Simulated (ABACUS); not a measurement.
## HgS: band-structure run (part 1 of 2)

System: HgS (Fm-3m, 2 atoms in the cell).
Method: Kohn-Sham DFT of a periodic cell, LDA, GBRV ultrasoft 1.5 LDA, no spin polarisation (ABACUS 3.10.1).

The structure derives from a Materials Project entry.

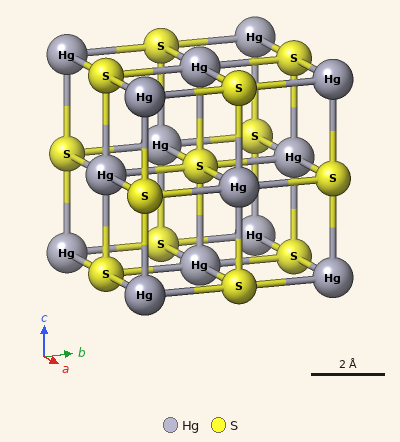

**Figure 1.** The input geometry (ball-and-stick view of the cell 4 times as large as that of the calculation, set on its symmetry axes, seen slightly off an axis). Near neighbours in the crystal (not all of them lie inside the picture): Hg has 6 S at 2.79 Å; S has 6 Hg at 2.79 Å.

**Summary**

```csv
quantity,value
outcome,converged
space group (tolerance 0.01 Å),Fm-3m (225)
electrons treated,18
free energy,−1790.5848 eV
Fermi energy of the self-consistent step,8.096 eV
gap on the k-point mesh,none (metallic)
pressure,−6.87 GPa
largest force (length of the vector),under 0.001 eV/Å
hardware,"4 threads of Intel Xeon @ 2.50GHz (Skylake/Cascade Lake), 16 GiB of memory available, shared host"
```

Spin–orbit coupling is left out, which matters for Hg. The cell is under a tension of 6.9 GPa at this level, so it is not at its equilibrium volume.

**The input**
```python
"""ABACUS run from a structure file: ASE reads it, the script writes STRU, KPT and INPUT."""
import re
import subprocess
from ase.io import read
from ase.units import Bohr

atoms = read("POSCAR")
atoms = atoms[(-atoms.numbers).argsort(kind="stable")]  # ABACUS lists atoms element by element
pseudo = {'Hg': 'hg_lda_v1.uspp.F.UPF', 'S': 's_lda_v1.4.uspp.F.UPF'}
orbital = {}
magmoms = None
kmesh = [6, 6, 6]
params = {
    'suffix': 'HgS',
    'calculation': 'scf',
    'basis_type': 'pw',
    'pseudo_dir': './',
    'symmetry': 1,
    'dft_functional': 'pz',
    'ecutwfc': 40,
    'pseudo_rcut': 10,
    'nspin': 1,
    'nbands': 19,
    'ks_solver': 'dav',
    'smearing_method': 'fd',
    'smearing_sigma': 0.00367493,
    'scf_thr': 1e-08,
    'scf_nmax': 100,
    'mixing_type': 'broyden',
    'mixing_beta': 0.7,
    'cal_force': 1,
    'cal_stress': 1,
    'ecutrho': 320,
    'out_chg': 1,
    'kpar': 4,
}

symbols = atoms.get_chemical_symbols()
elements = list(dict.fromkeys(symbols))
lines = ["ATOMIC_SPECIES"] + [f"{e} {atoms.get_masses()[symbols.index(e)]:.4f} {pseudo[e]}" for e in elements]
if orbital:
    lines += ["", "NUMERICAL_ORBITAL"] + [orbital[e] for e in elements]
lines += ["", "LATTICE_CONSTANT", f"{1 / Bohr:.10f}", "", "LATTICE_VECTORS"]
lines += [" ".join(f"{x:.10f}" for x in v) for v in atoms.cell]
lines += ["", "ATOMIC_POSITIONS", "Direct"]
for e in elements:
    lines += ["", e, "0.0", str(symbols.count(e))]
    for i, p in enumerate(atoms.get_scaled_positions(wrap=False)):
        if symbols[i] == e:
            mag = "" if magmoms is None else " mag " + " ".join(str(x) for x in (magmoms[i] if isinstance(magmoms[i], list) else [magmoms[i]]))
            lines.append(" ".join(f"{x:.10f}" for x in p) + " 1 1 1" + mag)
open("STRU", "w").write("\n".join(lines) + "\n")
open("KPT", "w").write("K_POINTS\n0\nGamma\n%d %d %d 0 0 0\n" % tuple(kmesh))
open("INPUT", "w").write("INPUT_PARAMETERS\n" + "".join(f"{k:<20s}{v}\n" for k, v in params.items()))

done = subprocess.run(['mpirun', '-np', '4', 'abacus'])
if done.returncode:
    raise SystemExit(done.returncode)
log = open("OUT.HgS/running_scf.log").read()
print("final energy (eV):", re.findall(r"FINAL_ETOT_IS (\S+)", log))
```

**File POSCAR**
```
HgS
1.0
    0.0000000000      2.7907650000      2.7907650000
    2.7907650000      0.0000000000      2.7907650000
    2.7907650000      2.7907650000      0.0000000000
Hg S
1 1
Direct
    0.0000000000      0.0000000000      0.0000000000
    0.5000000000      0.5000000000      0.5000000000
```

**File INPUT**
```
INPUT_PARAMETERS
suffix              HgS
calculation         scf
basis_type          pw
pseudo_dir          ./
symmetry            1
dft_functional      pz
ecutwfc             40
pseudo_rcut         10
nspin               1
nbands              19
ks_solver           dav
smearing_method     fd
smearing_sigma      0.00367493
scf_thr             1e-08
scf_nmax            100
mixing_type         broyden
mixing_beta         0.7
cal_force           1
cal_stress          1
ecutrho             320
out_chg             1
kpar                4
```

**File STRU**
```
ATOMIC_SPECIES
Hg 200.5920 hg_lda_v1.uspp.F.UPF
S 32.0600 s_lda_v1.4.uspp.F.UPF

LATTICE_CONSTANT
1.8897261258

LATTICE_VECTORS
0.0000000000 2.7907650000 2.7907650000
2.7907650000 0.0000000000 2.7907650000
2.7907650000 2.7907650000 0.0000000000

ATOMIC_POSITIONS
Direct

Hg
0.0
1
0.0000000000 0.0000000000 -0.0000000000 1 1 1

S
0.0
1
0.5000000000 0.5000000000 0.5000000000 1 1 1
```

**File KPT**
```
K_POINTS
0
Gamma
6 6 6 0 0 0
```

Launch command:
```bash
OMP_NUM_THREADS=1 python run_abacus.py > log
```

**Output**
```
ABACUS v3.10.1

               Atomic-orbital Based Ab-initio Computation at UStc

 ------------------------------------------------------------------------------------

 READING GENERAL INFORMATION
                           global_out_dir = OUT.HgS/
                           global_in_card = INPUT
                               pseudo_dir = ./
                              orbital_dir =
                                    DSIZE = 4
                                    GSIZE = 1

 READING UNITCELL INFORMATION
                                    ntype = 2
                  lattice constant (Bohr) = 1.88973
              lattice constant (Angstrom) = 1

 READING ATOM TYPE 1
                               atom label = Hg
                      L=0, number of zeta = 1
                      L=1, number of zeta = 1
                      L=2, number of zeta = 1
             number of atom for this type = 1

 READING ATOM TYPE 2
                               atom label = S
                      L=0, number of zeta = 1
                      L=1, number of zeta = 1
                      L=2, number of zeta = 1
             number of atom for this type = 1

                        TOTAL ATOM NUMBER = 2
DIRECT COORDINATES
    atom                   x                   y                   z     mag                  vx                  vy                  vz
taud_Hg1            0.0000000000        0.0000000000        0.0000000000  0.0000        0.0000000000        0.0000000000        0.0000000000
taud_S1            0.5000000000        0.5000000000        0.5000000000  0.0000        0.0000000000        0.0000000000        0.0000000000

                          Volume (Bohr^3) = 293.357
                             Volume (A^3) = 43.471

 Lattice vectors: (Cartesian coordinate: in unit of a_0)
                   +0            +2.79076            +2.79076
             +2.79076                  +0            +2.79076
             +2.79076            +2.79076                  +0
 Reciprocal vectors: (Cartesian coordinate: in unit of 2 pi/a_0)
            -0.179162           +0.179162           +0.179162
            +0.179162           -0.179162           +0.179162
            +0.179162           +0.179162           -0.179162
 The esolver type has been set to : ksdft_pw

                PAO radial cut off (Bohr) = 10

 Read in pseudopotential file is hg_lda_v1.uspp.F.UPF
                     pseudopotential type = US
          exchange-correlation functional = PZ
                 nonlocal core correction = 1
                        valence electrons = 12
                                     lmax = 2
                           number of zeta = 3
                     number of projectors = 6
                           L of projector = 0
                           L of projector = 0
                           L of projector = 1
                           L of projector = 1
                           L of projector = 2
                           L of projector = 2
                PAO radial cut off (Bohr) = 10

 Read in pseudopotential file is s_lda_v1.4.uspp.F.UPF
                     pseudopotential type = US
          exchange-correlation functional = PZ
                 nonlocal core correction = 1
                        valence electrons = 6
                                     lmax = 2
                           number of zeta = 2
                     number of projectors = 6
                           L of projector = 0
                           L of projector = 0
                           L of projector = 1
                           L of projector = 1
                           L of projector = 2
                           L of projector = 2
     initial pseudo atomic orbital number = 13

 SETUP THE ELECTRONS NUMBER
            electron number of element Hg = 12
      total electron number of element Hg = 12
             electron number of element S = 6
       total electron number of element S = 6
            AUTOSET number of electrons:  = 18
                           occupied bands = 9
                                   NBANDS = 19
                                   NLOCAL = 18

 SETUP THE PLANE WAVE BASIS
 energy cutoff for charge/potential (unit:Ry) = 160
            fft grid for charge/potential = [ 30, 30, 30 ]
                        fft grid division = [ 1, 1, 1 ]
        big fft grid for charge/potential = [ 45, 45, 45 ]
                                     nbxx = 91125
                                     nrxx = 27000

 SETUP PLANE WAVES FOR CHARGE/POTENTIAL
                    number of plane waves = 9841
                         number of sticks = 595

 PARALLEL PW FOR CHARGE/POTENTIAL
     PROC   COLUMNS(POT)             PW
        1            595           9841
 --------------- sum -------------------
        1            595           9841
                            number of |g| = 151
                                  max |g| = 14.2199
                                  min |g| = 0

 energy cutoff for dense charge/potential (unit:Ry) = 320
      fft grid for dense charge/potential = [ 45, 45, 45 ]
                                     nrxx = 91125

 SETUP PLANE WAVES FOR dense CHARGE/POTENTIAL
                    number of plane waves = 28475
                         number of sticks = 1237

 PARALLEL PW FOR dense CHARGE/POTENTIAL
     PROC   COLUMNS(POT)             PW
        1           1237          28475
 --------------- sum -------------------
        1           1237          28475
                            number of |g| = 303
                                  max |g| = 28.8892
                                  min |g| = 0

----------- Double Check Mixing Parameters Begin ------------
mixing_type: broyden
mixing_beta: 0.7
mixing_gg0: 1
mixing_gg0_min: 0.1
mixing_ndim: 8
----------- Double Check Mixing Parameters End ------------

 LATTICE VECTORS: (CARTESIAN COORDINATE: IN UNIT OF A0)
                   +0            +2.79076            +2.79076
             +2.79076                  +0            +2.79076
             +2.79076            +2.79076                  +0
                       right hand lattice = 1
                                   NORM_A = 3.94674
                                   NORM_B = 3.94674
                                   NORM_C = 3.94674
                           ALPHA (DEGREE) = 60
                           BETA  (DEGREE) = 60
                           GAMMA (DEGREE) = 60

 The lattice vectors have been changed (STRU_SIMPLE.cif)

(for optimal symmetric configuration:)
                             BRAVAIS TYPE = 3
                     BRAVAIS LATTICE NAME = 03. Cubic F (face-centered)
                                    ibrav = 3
                                    IBRAV = 3
                                  BRAVAIS = FACE CENTERED CUBIC
                       LATTICE CONSTANT A = 5.58153
Original cell was already a primitive cell.
                        ROTATION MATRICES = 48
              PURE POINT GROUP OPERATIONS = 48
                   SPACE GROUP OPERATIONS = 48
                              POINT GROUP = O_h
               POINT GROUP IN SPACE GROUP = O_h

 SETUP K-POINTS
                                    nspin = 1
                   Input type of k points = Monkhorst-Pack(Gamma)
                                   nkstot = 216
                       right hand lattice = 1
(for reciprocal lattice: )
                             BRAVAIS TYPE = 2
                     BRAVAIS LATTICE NAME = 02. Cubic I (body-centered)
                                    ibrav = 2
                       right hand lattice = 1
(for k-lattice: )
                             BRAVAIS TYPE = 2
                     BRAVAIS LATTICE NAME = 02. Cubic I (body-centered)
                                    ibrav = 2
                       right hand lattice = 1
                        ROTATION MATRICES = 48
                               nkstot_ibz = 16
K-POINTS REDUCTION ACCORDING TO SYMMETRY
     IBZ    DIRECT_X    DIRECT_Y    DIRECT_Z  WEIGHT  ibz2bz
       1  0.00000000  0.00000000  0.00000000  0.0046       0
       2  0.16666667  0.16666667  0.16666667  0.0370       1
       3  0.33333333  0.33333333  0.33333333  0.0370       2
       4  0.50000000  0.50000000  0.50000000  0.0185       3
       5  0.16666667  0.16666667  0.00000000  0.0278       7
       6  0.33333333  0.33333333  0.16666667  0.1111       8
       7  0.50000000  0.50000000  0.33333333  0.1111       9
       8  0.50000000  0.33333333  0.33333333  0.1111      10
       9  0.33333333  0.16666667  0.16666667  0.0556      11
      10  0.33333333  0.33333333  0.00000000  0.0278      14
      11  0.50000000  0.50000000  0.16666667  0.1111      15
      12 -0.33333333  0.33333333  0.33333333  0.0556      16
      13  0.50000000  0.50000000  0.00000000  0.0139      21
      14  0.50000000  0.33333333  0.16666667  0.1111      51
      15  0.50000000  0.33333333 -0.33333333  0.1111      52
      16  0.50000000  0.33333333 -0.16666667  0.0556      58

                               nkstot now = 16
[... K-POINTS DIRECT COORDINATES: 16 rows ...]

           k-point number in this process = 4
       minimum distributed K point number = 4
[... stars of the k points ...]

[... K-POINTS CARTESIAN COORDINATES: 4 rows ...]

[... K-POINTS DIRECT COORDINATES: 4 rows ...]

 SETUP PLANE WAVES FOR WAVE FUNCTIONS
     energy cutoff for wavefunc (unit:Ry) = 40
              fft grid for wave functions = [ 30, 30, 30 ]
                    number of plane waves = 1591
                         number of sticks = 187

 PARALLEL PW FOR WAVE FUNCTIONS
     PROC   COLUMNS(POT)             PW
        1            187           1591
 --------------- sum -------------------
        1            187           1591
```
